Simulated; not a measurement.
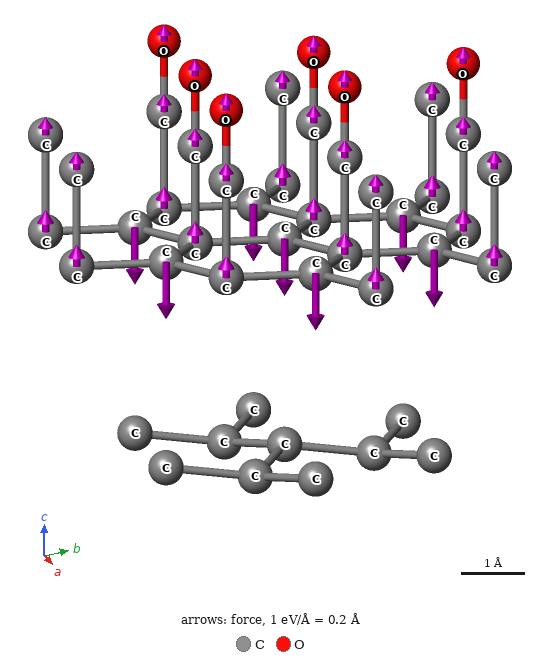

Starting geometry of a slab of composition C9O (cut from the Fd-3m phase) with the computed forces as purple arrows. Style: ball-and-stick. Shown: the atoms within 4.2 Å of the atom that moves most (axes of the 3 × 3 repeat of the cell, outlined in the plane, without the vacuum), slightly off an axis.

Case: CO put at a top C site. The slab is the (1 1 1) face of C with CO on it. 4 atoms are held fixed.

Method: DFT PBEsol, scalar-relativistic, plane waves, PAW. (plane-wave cutoff 420 eV; k-point mesh 12 × 12 × 1; occupations gaussian; smearing width 0.05 eV; no spin polarisation; dipole correction; atoms relaxed in a fixed cell; force threshold 0.03 eV/Å; at most 70 steps)

**What follows when this structure is relaxed?**

It isn't relaxed: the largest force vector, on a C atom, is 4.65 eV/Å. The final displacements have little in common with the starting forces (cosine between the two patterns 0.15). The largest move is that of a C atom, 1.84 Å along the normal (−c). By element the largest moves are C 1.84 Å, O 1.38 Å. The cell doesn't change. Near-neighbour distances that change, for instance: C–C 3.351 → 1.542 Å, C–C 1.580 → 1.470 Å, C–C 1.451 → 1.548 Å, C–C 1.466 → 1.538 Å. New near contacts form, among them: C–C (3.35 → 1.54 Å). Among the angles between lasting bonds that change: C–C–C 90.1° → 110.5°, C–C–C 120.0° → 108.5°, C–C–C 118.0° → 109.5°. After 11 accepted moves (12 points after the start) the energy has fallen by 3.354 eV per cell of the calculation. Largest force component left free by the constraints: 4.7 eV/Å at the start, 0.02 eV/Å at the end. 1 step only repeated the SCF at the same geometry. Cost: 73 s on 2 threads of Intel(R) Xeon(R) Platinum 8259CL CPU @ 2.50GHz (Skylake/Cascade Lake) (shared host), peak memory 0.51 GiB.

Limits of the set-up: the periodic images lie only 2.5 Å apart, so the values are limited by the cell's size.
